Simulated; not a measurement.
# CaGe2Pd2: geometry relaxation (part 2 of 2)

Continued. System: CaGe2Pd2 (5 atoms in the cell). Method: DFT r2SCAN, scalar-relativistic, plane waves, PAW, no spin polarisation; cutoff 500 eV, 12×12×12 k-mesh, Gaussian smearing of 0.1 eV. The structure derives from a Materials Project entry.

Output, continued
```
--- Per-component energies (eV) ---
  E_band       = -854.810122
  E_kinetic    = 1532.695148
  E_local      = -10315.554730  (includes V_loc(G=0)·N_el)
  E_nonlocal   = 1336.600936
  E_hartree    = 4371.944868
  E_xc         = -597.624048
  E_vxc        = -799.507492  (∫ρ·V_xc dr)
  E_paw        = -12476.082742  (= ΣΔE_a)
  E_vpaw       = -1407.739580  (= ΣTr[D̂ρ^β])
  E_aug_tail   = 0.000241  (compensation charges beyond the density's cutoff)
  E_vtau       = 54.805575  (kinetic-family band-sum trace: ∫τ·v_τ [+ j·A + Jᵃ·Aᵃ] dr)
  E_ewald      = -8251.315833
  E_core_change = -3.296370  (= ΣΔE_core)
  E_smearing   = -0.014199  (= −TS)
  E_closure    = -0.000000  (closes the sum)
  Σ components = -24402.646729   (vs F -24402.646729, Δ=0.00e0)
--- Forces (eV/Å), atoms counted from 1 ---
  atom   1  Ca    -0.00000000     0.00000000    -0.00000000
  atom   2  Ge     0.00000000     0.00000000     0.00112402
  atom   3  Ge     0.00000000     0.00000000    -0.00112402
  atom   4  Pd    -0.00000000     0.00000000     0.00000000
  atom   5  Pd     0.00000000     0.00000000     0.00000000
  max |Σ_I F_I| component: 3.82e-17 eV/Å
--- Stress (GPa, compression-positive) ---
        0.004450       0.000000       0.000000
        0.000000       0.004450      -0.000000
        0.000000      -0.000000       0.001782
  P = ⅓ Tr σ = 0.0036 GPa (0.036 kbar)
--- Band table (eV; the first three rows and the last of 163) ---
  k-point 0: bands = ["-74.1634", "-74.1533", "-39.1115", "-39.1115", "-39.0557", "-39.0404", "-39.0386", "-39.0386", "-29.7233", "-12.0944", "-12.0203", "-12.0203", "-11.9599", "-11.9532", "-11.9472", "-11.9416", "-11.9416", "-11.9316", "-11.8940", "-9.8604", "-9.8604", "-9.8438", "1.6706", "4.6673", "7.1966", "8.2136", "8.2136", "8.4749", "9.7769", "9.8702", "9.8702", "10.3042", "10.6713", "11.0466", "11.5547", "12.4569", "12.4569", "14.4062", "14.9408", "14.9408", "16.7321", "17.0942", "17.8232", "18.0408", "18.2767"]
  k-point 1: bands = ["-74.1631", "-74.1536", "-39.1121", "-39.1062", "-39.0552", "-39.0441", "-39.0409", "-39.0381", "-29.7231", "-12.0944", "-12.0206", "-12.0206", "-11.9598", "-11.9530", "-11.9474", "-11.9420", "-11.9417", "-11.9318", "-11.8938", "-9.8629", "-9.8622", "-9.8436", "1.7560", "4.6879", "7.2872", "8.1045", "8.2758", "8.5692", "9.4168", "9.8428", "10.2685", "10.3011", "10.5911", "11.0023", "11.1234", "12.3656", "12.5738", "13.8115", "14.4819", "15.6575", "16.9503", "17.5407", "17.7349", "17.9940", "18.3440"]
  k-point 2: bands = ["-74.1621", "-74.1545", "-39.1136", "-39.0916", "-39.0591", "-39.0537", "-39.0423", "-39.0369", "-29.7226", "-12.0944", "-12.0217", "-12.0213", "-11.9596", "-11.9522", "-11.9476", "-11.9429", "-11.9419", "-11.9324", "-11.8933", "-9.8692", "-9.8670", "-9.8427", "1.9908", "4.7434", "7.4714", "7.9693", "8.4530", "8.7735", "9.1316", "9.6296", "10.1720", "10.3895", "10.4751", "10.7674", "10.8455", "12.1198", "12.6500", "13.1306", "13.8830", "16.6274", "17.1009", "17.3448", "17.7951", "18.5446", "19.1816"]
  k-point 162: bands = ["-74.1634", "-74.1533", "-39.1115", "-39.1115", "-39.0558", "-39.0404", "-39.0386", "-39.0386", "-29.7231", "-12.0952", "-12.0220", "-12.0220", "-11.9638", "-11.9495", "-11.9418", "-11.9398", "-11.9398", "-11.9370", "-11.8926", "-9.8601", "-9.8601", "-9.8507", "2.5894", "3.2126", "7.3303", "8.3865", "8.3865", "8.4899", "9.1099", "9.6163", "9.6163", "9.9617", "10.6723", "11.5546", "11.9650", "11.9650", "14.3331", "14.9492", "16.2172", "16.5168", "16.9408", "17.0278", "17.0278", "17.5827", "18.2300"]
--- Relaxed structure (4 steps of the walk, 4 accepted, 1 SCFs on fresh bases) ---
  F+E_penalty+E_count = -24402.64672919 eV   max|allowed force component| = 1.124e-3 eV/Å   (the final SCF, on the basis selected at the relaxed cell)
  cell:  # Å, volume = 93.7756 Å³
    - [-2.1502692447088747, 2.1502692447088747, 5.070424297960798]
    - [2.1502692447088747, -2.1502692447088747, 5.070424297960798]
    - [2.1502692447088747, 2.1502692447088747, -5.070424297960798]
  atoms:
    - { symbol: Ca, position: [-2.1443649185917973e-21, -2.1443649185917717e-21, -8.938770236457445e-36] }
    - { symbol: Ge, position: [0.37610969810544354, 0.37610969810544354, 4.052493551657693e-35] }
    - { symbol: Ge, position: [0.6238903018945565, 0.6238903018945565, 1.6653785750833606e-35] }
    - { symbol: Pd, position: [0.7500000000000001, 0.24999999999999994, 0.5000000000000001] }
    - { symbol: Pd, position: [0.24999999999999994, 0.7500000000000001, 0.5000000000000001] }
```

Trajectory as extended XYZ (Å, eV, eV/Å), 5 frames, from step=1 to step=5
```
5
Lattice="-2.1546 2.1546 5.0561 2.1546 -2.1546 5.0561 2.1546 2.1546 -5.0561" Properties=species:S:1:pos:R:3:forces:R:3 step=1 energy=-24402.64628 pressure_GPa=-0.15
Ca    0.0000    0.0000    0.0000    0.0000   0.0000   0.0000
Ge    0.0000    0.0000    3.8043    0.0000   0.0000  -0.0540
Ge    0.0000    0.0000    6.3078    0.0000   0.0000   0.0540
Pd    0.0000    2.1546    2.5280    0.0000   0.0000   0.0000
Pd    2.1546    0.0000    2.5280    0.0000   0.0000   0.0000
5
Lattice="-2.1514 2.1514 5.0630 2.1514 -2.1514 5.0630 2.1514 2.1514 -5.0630" Properties=species:S:1:pos:R:3:forces:R:3 step=2 energy=-24402.64680 pressure_GPa=0.04
Ca    0.0000    0.0000    0.0000    0.0000   0.0000   0.0000
Ge    0.0000    0.0000    3.8085    0.0000   0.0000  -0.0102
Ge    0.0000    0.0000    6.3176    0.0000   0.0000   0.0102
Pd    0.0000    2.1514    2.5315    0.0000   0.0000   0.0000
Pd    2.1514    0.0000    2.5315    0.0000   0.0000   0.0000
5
Lattice="-2.1507 2.1507 5.0701 2.1507 -2.1507 5.0701 2.1507 2.1507 -5.0701" Properties=species:S:1:pos:R:3:forces:R:3 step=3 energy=-24402.64680 pressure_GPa=-0.02
Ca    0.0000    0.0000    0.0000    0.0000   0.0000   0.0000
Ge    0.0000    0.0000    3.8132    0.0000   0.0000   0.0057
Ge    0.0000    0.0000    6.3270    0.0000   0.0000  -0.0057
Pd    0.0000    2.1507    2.5350    0.0000   0.0000   0.0000
Pd    2.1507    0.0000    2.5350    0.0000   0.0000   0.0000
5
Lattice="-2.1503 2.1503 5.0704 2.1503 -2.1503 5.0704 2.1503 2.1503 -5.0704" Properties=species:S:1:pos:R:3:forces:R:3 step=4 energy=-24402.64682 pressure_GPa=0.00
Ca    0.0000    0.0000    0.0000    0.0000   0.0000   0.0000
Ge    0.0000    0.0000    3.8141    0.0000   0.0000   0.0011
Ge    0.0000    0.0000    6.3268    0.0000   0.0000  -0.0011
Pd    0.0000    2.1503    2.5352    0.0000   0.0000   0.0000
Pd    2.1503    0.0000    2.5352    0.0000   0.0000   0.0000
5
Lattice="-2.1503 2.1503 5.0704 2.1503 -2.1503 5.0704 2.1503 2.1503 -5.0704" Properties=species:S:1:pos:R:3:forces:R:3 step=5 energy=-24402.64673 pressure_GPa=0.00
Ca    0.0000    0.0000    0.0000    0.0000   0.0000   0.0000
Ge    0.0000    0.0000    3.8141    0.0000   0.0000   0.0011
Ge    0.0000    0.0000    6.3268    0.0000   0.0000  -0.0011
Pd    0.0000    2.1503    2.5352    0.0000   0.0000   0.0000
Pd    2.1503    0.0000    2.5352    0.0000   0.0000   0.0000
```

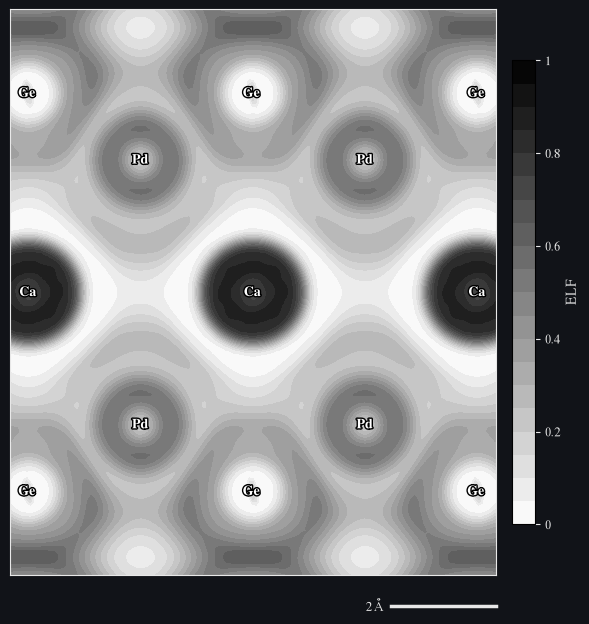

*ELF on the (100) plane of the conventional cell.*

Atoms in the plane: Ca, Ge and Pd. Ge–Pd (2.50 Å): the ELF is about 0.35 at the midpoint (no shared electron pair). Ca–Pd (3.32 Å): the ELF is about 0.20 at the midpoint (no localised pair between them). The strong features right at Ca and Pd lie inside the PAW spheres (semicore, d or f shells) and say nothing about bonding. The fields are those of the smooth PAW valence density.

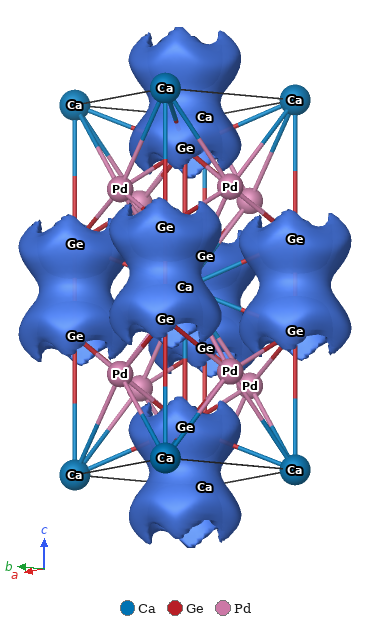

*Isosurface of the electron localisation function at 0.45 (blue), seen at an oblique angle. Only the valence region is drawn (cores and ρ < 0.01 e/Å³ removed). Sticks mark near contacts. The outline is the cell set on symmetry axes.*

Profiles from the grid: Ge–Pd (2.50 Å): the ELF is about 0.35 at the midpoint (no localised pair between them). Ge–Ge (2.51 Å): the ELF peaks at about 0.65 between the atoms.

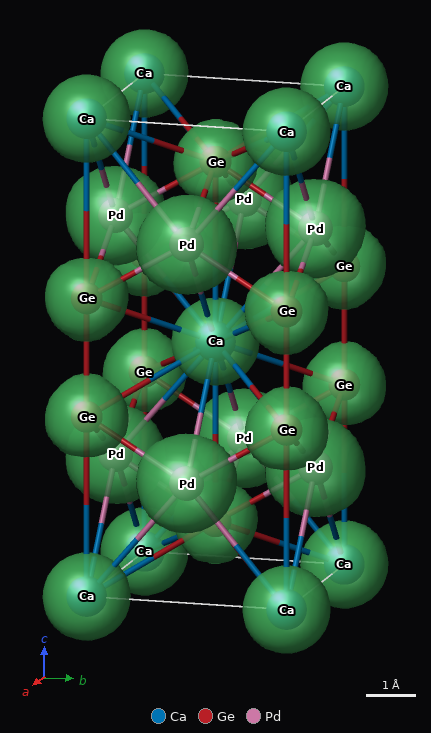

*Isosurface of the valence charge density (pseudo) at 0.6 e/Å³ (green), seen slightly off an axis. Sticks mark near contacts. The outline is the cell set on symmetry axes.*

At this value the density breaks into separate islands; it holds about 80 % of the electrons treated as valence (semicore included). It is pinched off along the Ge–Pd (2.50 Å), Ge–Ge (2.51 Å), Ca–Ge (3.29 Å) and Ca–Pd (3.32 Å) contacts. On the grid the lowest density along these lines, outside the cores, is 0.43 e/Å³ (Ge–Pd, 2.50 Å), 0.43 e/Å³ (Ge–Ge, 2.51 Å), 0.09 e/Å³ (Ca–Ge, 3.29 Å) and 0.09 e/Å³ (Ca–Pd, 3.32 Å).

This output came from the following input.

The input
```yaml
crystal:
  lattice:
    - [-2.1545804327, 2.1545804327, 5.0560525547]
    - [2.1545804327, -2.1545804327, 5.0560525547]
    - [2.1545804327, 2.1545804327, -5.0560525547]
  atoms:
    - { symbol: Ca, position: [0.0, 0.0, 0.0] }
    - { symbol: Ge, position: [0.3762142, 0.3762142, 0.0] }
    - { symbol: Ge, position: [0.6237858, 0.6237858, 0.0] }
    - { symbol: Pd, position: [0.75, 0.25, 0.5] }
    - { symbol: Pd, position: [0.25, 0.75, 0.5] }
basis:
  ecutwfc: 500
kpoints:
  mp_grid: { grid: [12, 12, 12] }
hamiltonian:
  xc: r2scan
scf:
  occupations: { method: gaussian, width: 0.1 }
output:
  forces: true
  stress: true
  eigenvalues: true
  write_density: true
  write_potential: true
  elf: true
  volumetric_format: npy
relax:
  adjacent_minimum: "off"
  f_tol: 0.005
  max_steps: 80
  cell: { stress_tol: 0.05 }
```

Launched with:
```bash
dft run input.yaml --threads 2 --pin off --max-ram 5120MiB --backend cpu --events-out ev --progress --plain --runs-dir out
```

Key numbers

```json
{"quantity": "outcome", "value": "converged"}
{"quantity": "space group (tolerance 0.01 Å)", "value": "I4/mmm (139)"}
{"quantity": "electrons treated", "value": "74"}
{"quantity": "free energy", "value": "−24402.6467 eV"}
{"quantity": "Fermi energy", "value": "13.126 eV"}
{"quantity": "gap on the k-point mesh", "value": "none (metallic)"}
{"quantity": "pressure", "value": "0.00 GPa"}
{"quantity": "final volume", "value": "93.78 Å³"}
{"quantity": "largest force (length of the vector) at the end", "value": "0.001 eV/Å"}
{"quantity": "final cell", "value": "a = 5.912 Å, b = 5.912 Å, c = 5.912 Å, α = 137.35°, β = 137.35°, γ = 61.91°"}
{"quantity": "hardware", "value": "2 threads of AMD EPYC (Zen 3), 189 GiB of memory available, shared host"}
{"quantity": "wall time", "value": "6.3 min (CPU time 12 min)"}
{"quantity": "peak memory", "value": "1.3 GiB"}
```
